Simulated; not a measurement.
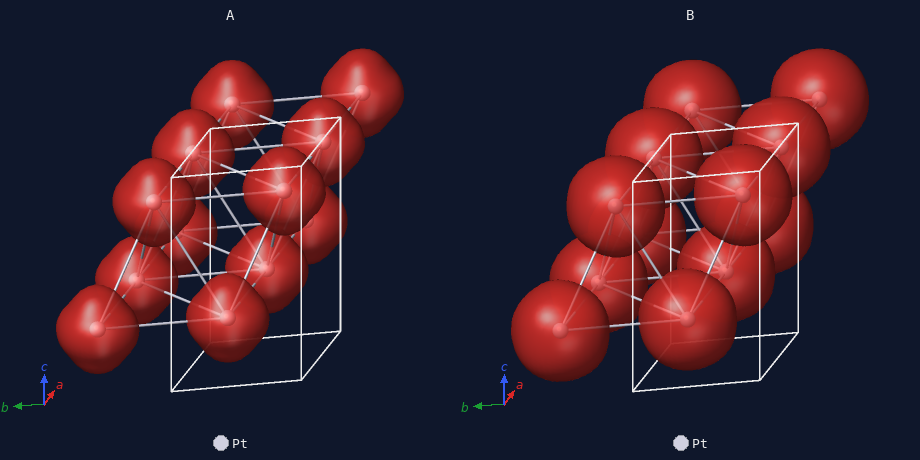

Pt. Spin density of two self-consistent states of the same cell, at +0.06 (red) and −0.06 e/Å³ (blue).

Space group P6₃/mmc; a cell that goes back to a database of computed crystals (as listed there, or changed since), not necessarily the ambient phase; computed pressure about 7 GPa in this cell; spin-polarised.

Method: DFT, PBE, PAW with the program's default frozen-core files, scalar-relativistic.

The density is the valence pseudo-density of a PAW calculation; it isn't the true density close to the nuclei.

Describe the two states. Which lies lower in energy?

Answer. State A: parallel main moments (a ferromagnetic arrangement) in this solution; Pt: +0.4 μB (×2) in one cell of 2 atoms. State B: parallel main moments (a ferromagnetic arrangement) in this solution; Pt: +1.1 μB (×2) in one cell of 2 atoms. State A lies lower by 472 meV per atom.

Run times: of two timed runs behind this (inputs of 2 atoms), the shorter needed 7.9 s of wall time and the longer 9.4 s, on one thread of Arm Neoverse V1. The hosts were shared, so the times are rough. The program was a development build.
